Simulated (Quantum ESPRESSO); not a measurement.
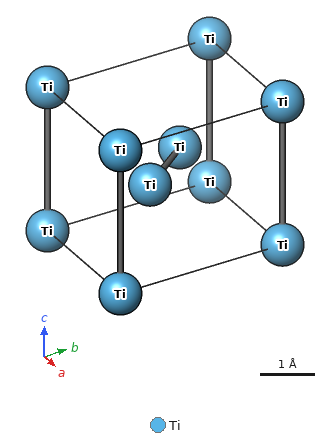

Figure 1. The structure (ball-and-stick view of the cell of the calculation, seen slightly off an axis). An atom can appear more than once, as a periodic image.

## Ti: single-point calculation

System: Ti (P6/mmm, 3 atoms in the cell).
Method: Kohn-Sham DFT of a periodic cell, r2SCAN, SG15 PBE 1.2 (Quantum ESPRESSO 7.5).

The structure derives from a Materials Project entry. The run did not end well. The volume is scaled by 0.98.

### Input
```
&CONTROL
  calculation = 'scf'
  prefix = 'pwscf'
  outdir = './tmp'
  pseudo_dir = './pseudo'
  tprnfor = .true.
  tstress = .true.
  disk_io = 'nowf'
/
&SYSTEM
  ibrav = 0
  nat = 3
  ntyp = 1
  ecutwfc = 70
  nbnd = 26
  input_dft = 'r2scan'
  occupations = 'smearing'
  smearing = 'fd'
  degauss = 0.00367493
  nosym = .true.
  nr1 = 48
  nr2 = 48
  nr3 = 36
/
&ELECTRONS
  conv_thr = 1d-08
  electron_maxstep = 120
  mixing_beta = 0.5
/
ATOMIC_SPECIES
Ti    47.8670 Ti_ONCV_PBE-1.2.upf
CELL_PARAMETERS angstrom
   4.5367203846    0.0000000000    0.0000000000
  -2.2683601923    3.9289151029    0.0000000000
   0.0000000000    0.0000000000    2.8072756161
ATOMIC_POSITIONS crystal
Ti     0.6666666667    0.3333333333    0.5000000000
Ti     0.3333333333    0.6666666667    0.5000000000
Ti     0.0000000000    0.0000000000    0.0000000000
K_POINTS automatic
5 5 6 0 0 0
```

Hardware: 2 threads of Arm Neoverse V1, 24 GiB of memory available, shared host.

Run as:
```bash
OMP_NUM_THREADS=1 mpirun -n 2 pw.x -nk 2 -in pw.in > pw.out
```

### Output
```
This program is part of the open-source Quantum ESPRESSO suite
     for quantum simulation of materials; please cite
         "P. Giannozzi et al., J. Phys.:Condens. Matter 21 395502 (2009);
         "P. Giannozzi et al., J. Phys.:Condens. Matter 29 465901 (2017);
         "P. Giannozzi et al., J. Chem. Phys. 152 154105 (2020);
          URL
     in publications or presentations arising from this work. More details at

     IMPORTANT: XC functional enforced from input :
     Exchange-correlation= R2SCAN
                           (   0   0   0   0   0 497 498)
     Any further DFT definition will be discarded
     Please, verify this is what you really want

     K-points division:     npool     =       2
     Subspace diagonalization in iterative solution of the eigenvalue problem:
     a serial algorithm will be used

     G-vector sticks info
     --------------------
     sticks:   dense  smooth     PW     G-vecs:    dense   smooth      PW
     Sum        1417    1417    433                26657    26657    4431

     Using Slab Decomposition

     bravais-lattice index     =            0
     lattice parameter (alat)  =       8.5732  a.u.
     unit-cell volume          =     337.6730 (a.u.)^3
     number of atoms/cell      =            3
     number of atomic types    =            1
     number of electrons       =        36.00
     number of Kohn-Sham states=           26
     kinetic-energy cutoff     =      70.0000  Ry
     charge density cutoff     =     280.0000  Ry
     scf convergence threshold =      1.0E-08
     mixing beta               =       0.5000
     number of iterations used =            8  plain     mixing
     Exchange-correlation= R2SCAN
                           (   0   0   0   0   0 497 498)

     celldm(1)=   8.573159  celldm(2)=   0.000000  celldm(3)=   0.000000
     celldm(4)=   0.000000  celldm(5)=   0.000000  celldm(6)=   0.000000

     crystal axes: (cart. coord. in units of alat)
               a(1) = (   1.000000   0.000000   0.000000 )
               a(2) = (  -0.500000   0.866025   0.000000 )
               a(3) = (   0.000000   0.000000   0.618790 )

     reciprocal axes: (cart. coord. in units 2 pi/alat)
               b(1) = (  1.000000  0.577350 -0.000000 )
               b(2) = (  0.000000  1.154701  0.000000 )
               b(3) = (  0.000000 -0.000000  1.616058 )

     PseudoPot. # 1 for Ti read from file:
     Ti_ONCV_PBE-1.2.upf
     Pseudo is Norm-conserving, Zval = 12.0
     Generated using ONCVPSP code by D. R. Hamann
     Using radial grid of  602 points,  6 beta functions with:
                l(1) =   0
                l(2) =   0
                l(3) =   1
                l(4) =   1
                l(5) =   2
                l(6) =   2

     atomic species   valence    mass     pseudopotential
     Ti               12.00    47.86700     Ti( 1.00)

     No symmetry found

   Cartesian axes

     site n.     atom                  positions (alat units)
         1        Ti     tau(   1) = (   0.5000000   0.2886751   0.3093948  )
         2        Ti     tau(   2) = (  -0.0000000   0.5773503   0.3093948  )
         3        Ti     tau(   3) = (   0.0000000   0.0000000   0.0000000  )

     number of k points=    76  Fermi-Dirac smearing, width (Ry)=  0.0037
                       cart. coord. in units 2pi/alat
        k(    1) = (   0.0000000   0.0000000   0.0000000), wk =   0.0133333
        k(    2) = (   0.0000000   0.0000000   0.2693430), wk =   0.0266667
        k(    3) = (   0.0000000   0.0000000   0.5386860), wk =   0.0266667
        k(    4) = (   0.0000000   0.0000000  -0.8080290), wk =   0.0133333
        k(    5) = (   0.0000000   0.2309401   0.0000000), wk =   0.0266667
        k(    6) = (   0.0000000   0.2309401   0.2693430), wk =   0.0266667
        k(    7) = (   0.0000000   0.2309401   0.5386860), wk =   0.0266667
        k(    8) = (   0.0000000   0.2309401  -0.8080290), wk =   0.0266667
        k(    9) = (   0.0000000   0.2309401  -0.5386860), wk =   0.0266667
        k(   10) = (   0.0000000   0.2309401  -0.2693430), wk =   0.0266667
        k(   11) = (   0.0000000   0.4618802   0.0000000), wk =   0.0266667
        k(   12) = (   0.0000000   0.4618802   0.2693430), wk =   0.0266667
        k(   13) = (   0.0000000   0.4618802   0.5386860), wk =   0.0266667
        k(   14) = (   0.0000000   0.4618802  -0.8080290), wk =   0.0266667
        k(   15) = (   0.0000000   0.4618802  -0.5386860), wk =   0.0266667
        k(   16) = (   0.0000000   0.4618802  -0.2693430), wk =   0.0266667
        k(   17) = (   0.2000000   0.1154701   0.0000000), wk =   0.0266667
        k(   18) = (   0.2000000   0.1154701   0.2693430), wk =   0.0266667
        k(   19) = (   0.2000000   0.1154701   0.5386860), wk =   0.0266667
        k(   20) = (   0.2000000   0.1154701  -0.8080290), wk =   0.0266667
        k(   21) = (   0.2000000   0.1154701  -0.5386860), wk =   0.0266667
        k(   22) = (   0.2000000   0.1154701  -0.2693430), wk =   0.0266667
        k(   23) = (   0.2000000   0.3464102   0.0000000), wk =   0.0266667
        k(   24) = (   0.2000000   0.3464102   0.2693430), wk =   0.0266667
        k(   25) = (   0.2000000   0.3464102   0.5386860), wk =   0.0266667
        k(   26) = (   0.2000000   0.3464102  -0.8080290), wk =   0.0266667
        k(   27) = (   0.2000000   0.3464102  -0.5386860), wk =   0.0266667
        k(   28) = (   0.2000000   0.3464102  -0.2693430), wk =   0.0266667
        k(   29) = (   0.2000000   0.5773503   0.0000000), wk =   0.0266667
        k(   30) = (   0.2000000   0.5773503   0.2693430), wk =   0.0266667
        k(   31) = (   0.2000000   0.5773503   0.5386860), wk =   0.0266667
        k(   32) = (   0.2000000   0.5773503  -0.8080290), wk =   0.0266667
        k(   33) = (   0.2000000   0.5773503  -0.5386860), wk =   0.0266667
        k(   34) = (   0.2000000   0.5773503  -0.2693430), wk =   0.0266667
        k(   35) = (   0.2000000  -0.3464102   0.0000000), wk =   0.0266667
        k(   36) = (   0.2000000  -0.3464102   0.2693430), wk =   0.0266667
        k(   37) = (   0.2000000  -0.3464102   0.5386860), wk =   0.0266667
        k(   38) = (   0.2000000  -0.3464102  -0.8080290), wk =   0.0266667
        k(   39) = (   0.2000000  -0.3464102  -0.5386860), wk =   0.0266667
        k(   40) = (   0.2000000  -0.3464102  -0.2693430), wk =   0.0266667
        k(   41) = (   0.2000000  -0.1154701   0.0000000), wk =   0.0266667
        k(   42) = (   0.2000000  -0.1154701   0.2693430), wk =   0.0266667
        k(   43) = (   0.2000000  -0.1154701   0.5386860), wk =   0.0266667
        k(   44) = (   0.2000000  -0.1154701  -0.8080290), wk =   0.0266667
        k(   45) = (   0.2000000  -0.1154701  -0.5386860), wk =   0.0266667
        k(   46) = (   0.2000000  -0.1154701  -0.2693430), wk =   0.0266667
        k(   47) = (   0.4000000   0.2309401   0.0000000), wk =   0.0266667
        k(   48) = (   0.4000000   0.2309401   0.2693430), wk =   0.0266667
        k(   49) = (   0.4000000   0.2309401   0.5386860), wk =   0.0266667
        k(   50) = (   0.4000000   0.2309401  -0.8080290), wk =   0.0266667
        k(   51) = (   0.4000000   0.2309401  -0.5386860), wk =   0.0266667
        k(   52) = (   0.4000000   0.2309401  -0.2693430), wk =   0.0266667
        k(   53) = (   0.4000000   0.4618802   0.0000000), wk =   0.0266667
        k(   54) = (   0.4000000   0.4618802   0.2693430), wk =   0.0266667
        k(   55) = (   0.4000000   0.4618802   0.5386860), wk =   0.0266667
        k(   56) = (   0.4000000   0.4618802  -0.8080290), wk =   0.0266667
        k(   57) = (   0.4000000   0.4618802  -0.5386860), wk =   0.0266667
        k(   58) = (   0.4000000   0.4618802  -0.2693430), wk =   0.0266667
        k(   59) = (   0.4000000   0.6928203   0.0000000), wk =   0.0266667
        k(   60) = (   0.4000000   0.6928203   0.2693430), wk =   0.0266667
        k(   61) = (   0.4000000   0.6928203   0.5386860), wk =   0.0266667
        k(   62) = (   0.4000000   0.6928203  -0.8080290), wk =   0.0266667
        k(   63) = (   0.4000000   0.6928203  -0.5386860), wk =   0.0266667
        k(   64) = (   0.4000000   0.6928203  -0.2693430), wk =   0.0266667
        k(   65) = (   0.4000000  -0.2309401   0.0000000), wk =   0.0266667
        k(   66) = (   0.4000000  -0.2309401   0.2693430), wk =   0.0266667
        k(   67) = (   0.4000000  -0.2309401   0.5386860), wk =   0.0266667
        k(   68) = (   0.4000000  -0.2309401  -0.8080290), wk =   0.0266667
        k(   69) = (   0.4000000  -0.2309401  -0.5386860), wk =   0.0266667
        k(   70) = (   0.4000000  -0.2309401  -0.2693430), wk =   0.0266667
        k(   71) = (   0.4000000   0.0000000   0.0000000), wk =   0.0266667
        k(   72) = (   0.4000000   0.0000000   0.2693430), wk =   0.0266667
        k(   73) = (   0.4000000   0.0000000   0.5386860), wk =   0.0266667
        k(   74) = (   0.4000000   0.0000000  -0.8080290), wk =   0.0266667
        k(   75) = (   0.4000000   0.0000000  -0.5386860), wk =   0.0266667
        k(   76) = (   0.4000000   0.0000000  -0.2693430), wk =   0.0266667

     Dense  grid:    26657 G-vectors     FFT dimensions: (  48,  48,  36)

     WARNING: libxc functional with ID  497 depends
      on external parameters: check the user_guide of
      QE if you need to modify them or to check their
      default values.

     WARNING: libxc functional with ID  498 depends
      on external parameters: check the user_guide of
      QE if you need to modify them or to check their
      default values.

     Initial potential from superposition of free atoms

     starting charge      35.6708, renormalised to      36.0000
     Starting wfcs are random

     Self-consistent Calculation

     iteration #  1     ecut=    70.00 Ry     beta= 0.50
     Davidson diagonalization with overlap
     ethr =  1.00E-02,  avg # of iterations =  9.5

     total energy              =    -346.01784591 Ry
     estimated scf accuracy    <      35.29276372 Ry

     iteration #  2     ecut=    70.00 Ry     beta= 0.50
     Davidson diagonalization with overlap
     ethr =  1.00E-02,  avg # of iterations =  1.1

     total energy              =    -346.06198458 Ry
     estimated scf accuracy    <       8.23406909 Ry

     iteration #  3     ecut=    70.00 Ry     beta= 0.50
     Davidson diagonalization with overlap
     ethr =  1.00E-02,  avg # of iterations =  1.2

     total energy              =    -345.85565164 Ry
     estimated scf accuracy    <       7.67451826 Ry

     iteration #  4     ecut=    70.00 Ry     beta= 0.50
     Davidson diagonalization with overlap
     ethr =  1.00E-02,  avg # of iterations =  1.0

     total energy              =    -346.12033427 Ry
     estimated scf accuracy    <       0.44698400 Ry

     iteration #  5     ecut=    70.00 Ry     beta= 0.50
     Davidson diagonalization with overlap
     ethr =  1.24E-03,  avg # of iterations =  2.5

     total energy              =    -346.13518204 Ry
     estimated scf accuracy    <       2.36719872 Ry

     iteration #  6     ecut=    70.00 Ry     beta= 0.50
     Davidson diagonalization with overlap
     ethr =  1.24E-03,  avg # of iterations =  1.1

     total energy              =    -346.19405728 Ry
     estimated scf accuracy    <       0.07094699 Ry

     iteration #  7     ecut=    70.00 Ry     beta= 0.50
     Davidson diagonalization with overlap
     ethr =  1.97E-04,  avg # of iterations =  4.9

     total energy              =    -346.19933034 Ry
     estimated scf accuracy    <       0.00474226 Ry

     iteration #  8     ecut=    70.00 Ry     beta= 0.50
     Davidson diagonalization with overlap
     ethr =  1.32E-05,  avg # of iterations =  9.8

     total energy              =    -346.19998270 Ry
     estimated scf accuracy    <       0.01166978 Ry

     iteration #  9     ecut=    70.00 Ry     beta= 0.50
     Davidson diagonalization with overlap
     ethr =  1.32E-05,  avg # of iterations =  2.0

     total energy              =    -346.20077972 Ry
     estimated scf accuracy    <       0.00861800 Ry

     iteration # 10     ecut=    70.00 Ry     beta= 0.50
     Davidson diagonalization with overlap
     ethr =  1.32E-05,  avg # of iterations =  1.0

     total energy              =    -346.20064357 Ry
     estimated scf accuracy    <       0.00547163 Ry

     iteration # 11     ecut=    70.00 Ry     beta= 0.50
     Davidson diagonalization with overlap
     ethr =  1.32E-05,  avg # of iterations =  1.0

     total energy              =    -346.20063058 Ry
     estimated scf accuracy    <       0.00105774 Ry

     iteration # 12     ecut=    70.00 Ry     beta= 0.50
     Davidson diagonalization with overlap
     ethr =  2.94E-06,  avg # of iterations =  2.6

     total energy              =    -346.20066603 Ry
     estimated scf accuracy    <       0.00017565 Ry

     iteration # 13     ecut=    70.00 Ry     beta= 0.50
     Davidson diagonalization with overlap
     ethr =  4.88E-07,  avg # of iterations =  1.5

     total energy              =    -346.20066977 Ry
     estimated scf accuracy    <       0.00001570 Ry

     iteration # 14     ecut=    70.00 Ry     beta= 0.50
     Davidson diagonalization with overlap
     ethr =  4.36E-08,  avg # of iterations =  2.4

     total energy              =    -346.20067037 Ry
     estimated scf accuracy    <       0.00000245 Ry

     iteration # 15     ecut=    70.00 Ry     beta= 0.50
     Davidson diagonalization with overlap
     ethr =  6.81E-09,  avg # of iterations =  4.9

     total energy              =    -346.20067074 Ry
     estimated scf accuracy    <       0.00000009 Ry

     iteration # 16     ecut=    70.00 Ry     beta= 0.50
     Davidson diagonalization with overlap
     ethr =  2.39E-10,  avg # of iterations =  4.8
```

### What the run reported

- outcome: stopped at the time limit
- space group (tolerance 0.01 Å): P6/mmm (191)
- wall time: 5.1 min
- peak memory: 0.18 GiB

### What went wrong

The run was cut off by its time limit, so the output is incomplete. Further notes kept with the run: potentials made for another functional. Points of doubt noted for this run: coarse mesh; potentials made for another functional.
